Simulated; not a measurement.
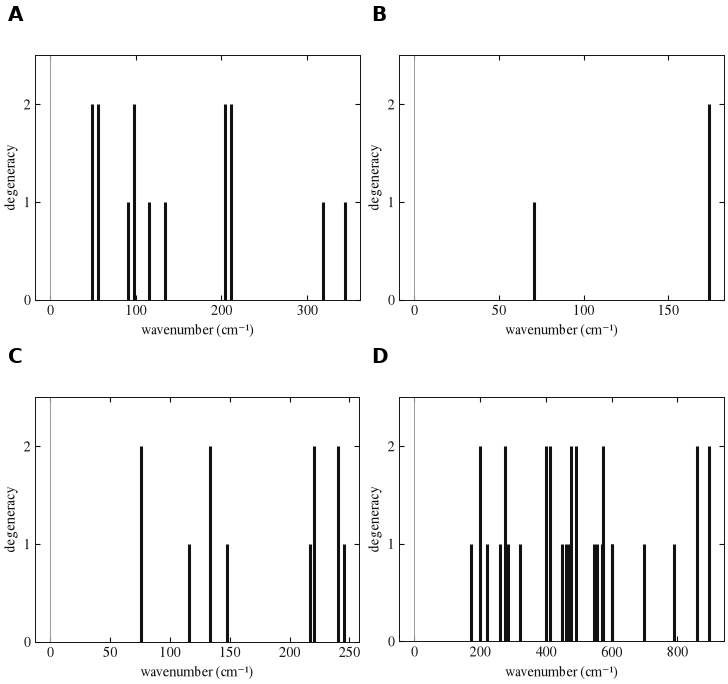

Each panel shows the zone-centre optical phonon frequencies (the three acoustic modes are left out) for one of these solids: Ge, I4_1/amd (No. 141), 18.4 Å³/atom; Li₄HN, I4_1/a (No. 88), 9.5 Å³/atom; Mg₃Sb₂, P-3m1 (No. 164), 25.8 Å³/atom; SrSnP, P4/nmm (No. 129), 27.7 Å³/atom.

Method: harmonic phonon frequencies at the zone centre with atoms at rest in the given cell, without the long-range term of polar modes, the three translations left out, imaginary frequencies are negative; plane waves with PAW datasets, Γ-centred k mesh. Level: PBEsol, no spin polarisation.

Question: Match the panels to the solids.

Answer: A is SrSnP (modes from 48.3 to 344.4 cm⁻¹); B is Ge (modes from 70.8 to 174.2 cm⁻¹); C is Mg₃Sb₂ (modes from 75.6 to 245.4 cm⁻¹); D is Li₄HN (modes from 174.0 to 896.8 cm⁻¹).

For Ge, limits of the calculation: metal sensitive to the k mesh.

For Mg₃Sb₂, limits of the calculation: a crossing between the sampled k points may be missed.

For SrSnP, limits of the calculation: metal sensitive to the k mesh.

Cost: 4 timed runs behind this (PBEsol phonon) took 1.8 to 6.9 min of wall time each, on 1 to 4 threads of Arm Neoverse V1 or Arm Neoverse V2. Launch command of the longest: `dft run input.yaml --threads 2 --pin off --max-ram 7168MiB --backend cpu --events-out ev --progress --plain --runs-dir out`. The hosts were shared with other jobs. The program was a development build.
